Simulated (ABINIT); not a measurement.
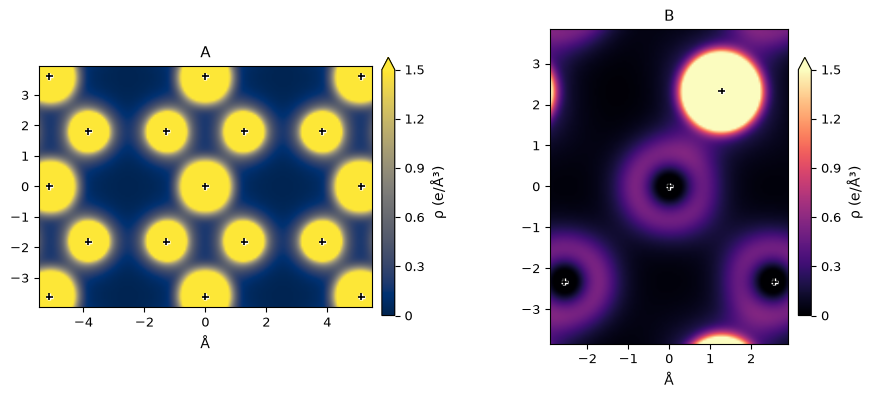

The valence pseudo-density of 2 systems, each on a plane through atoms (crosses mark nuclei in the plane).

Theory: Kohn-Sham DFT of a periodic cell, BLYP, JTH PAW PBE v2.0 in ABINIT.

System 1: HfO$_{2}$, the (011) plane of the conventional cell. Space group Fm-3m.

```
CELL_PARAMETERS angstrom
5.11500 0.00000 0.00000
0.00000 5.11500 0.00000
0.00000 0.00000 5.11500
ATOMIC_POSITIONS crystal
Hf 0.00000 0.00000 0.00000
Hf 0.50000 0.50000 0.00000
Hf 0.50000 0.00000 0.50000
Hf 0.00000 0.50000 0.50000
O 0.75000 0.25000 0.25000
O 0.25000 0.75000 0.25000
O 0.25000 0.25000 0.75000
O 0.75000 0.75000 0.75000
O 0.25000 0.25000 0.25000
O 0.75000 0.75000 0.25000
O 0.75000 0.25000 0.75000
O 0.25000 0.75000 0.75000
```

System 2: Te$_{2}$Pd, the (110) plane of the conventional cell. Space group P-3m1; not relaxed (largest force 1.4 eV/Å); computed pressure about 14 GPa in this cell.

Match each panel to its system.

Answer. Panel A is system 1, HfO$_{2}$: the plane holds Hf and O. Hf–O (2.21 Å): ρ is about 0.57 e/Å³ halfway. Panel B is system 2, Te$_{2}$Pd: the plane holds Te and Pd. Te–Pd (2.66 Å): ρ is about 0.44 e/Å³ halfway.

Time and hardware: of two timed runs behind this (BLYP band structure; inputs of 3 atoms), the shorter needed 67 s of wall time and the longer 3.3 min, on one thread of Arm Neoverse V2. Launch command: `abinit run.abi > log 2>&1`. The hosts were shared, so the times are rough.
